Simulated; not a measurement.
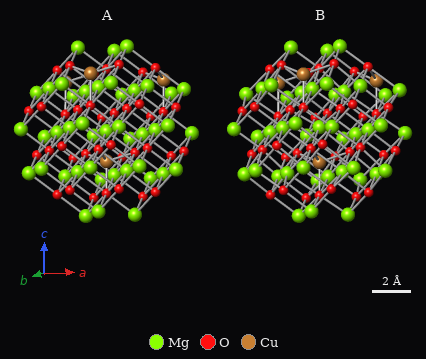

Two geometries of a defect cell of composition Mg8CuO8 (cell charge +1), drawn at one scale. One is the start of a relaxation, the other its converged end. A ball-and-stick model of the atoms within 5.0 Å of the atom that moves most (axes of the conventional cell (3 times the calculation's cell) (origin shifted)), seen from a free direction. Lengths and directions refer to the drawn axes.

These are results of DFT PBE, scalar-relativistic, plane waves, PAW, not measurements. Settings: plane-wave cutoff 420 eV; k-point mesh 2 × 2 × 2; occupations fermi dirac; smearing width 0.05 eV; no spin polarisation; atoms relaxed in a fixed cell; force threshold 0.08 eV/Å; at most 25 steps.

Which geometry has the lower energy?

Structure B is the relaxed one. It is an interstitial Cu in Fm-3m MgO. The run prepares the start of a later molecular dynamics calculation, from a guessed geometry. Over 4 geometry steps the energy falls by 8.148 eV per cell of the calculation. Largest force component: 10 eV/Å at the start, 0.0062 eV/Å at the end. A Mg atom moves most: 0.22 Å along +c. By element the largest moves are Mg 0.22 Å, O 0.12 Å, Cu 0.05 Å. The cell doesn't change. Among the contacts that change: Mg–Mg 2.733 → 3.088 Å, Mg–Mg 2.733 → 2.378 Å, Cu–Mg 1.623 → 1.891 Å, Cu–Mg 1.675 → 1.891 Å. Among the angles between lasting bonds that change: Mg–O–Mg 90.0° → 80.4°, O–Mg–O 90.0° → 98.9°, O–Mg–O 180.0° → 171.2°.

Limits of the set-up: the periodic images lie only 5.5 Å apart, so the values are limited by the cell's size; the cell is charged, on a uniform background, and energies carry no finite-size correction.

Cost: the PBE relaxation behind this (17 atoms in its input) took 24 s (wall time) on one thread of Arm Neoverse V1, with a peak memory of 0.42 GiB. Launch command: `dft run input.yaml --threads 1 --pin off --max-ram 3072MiB --backend cpu --events-out ev --progress --plain --runs-dir out`. The host was shared, and the program was a development build.
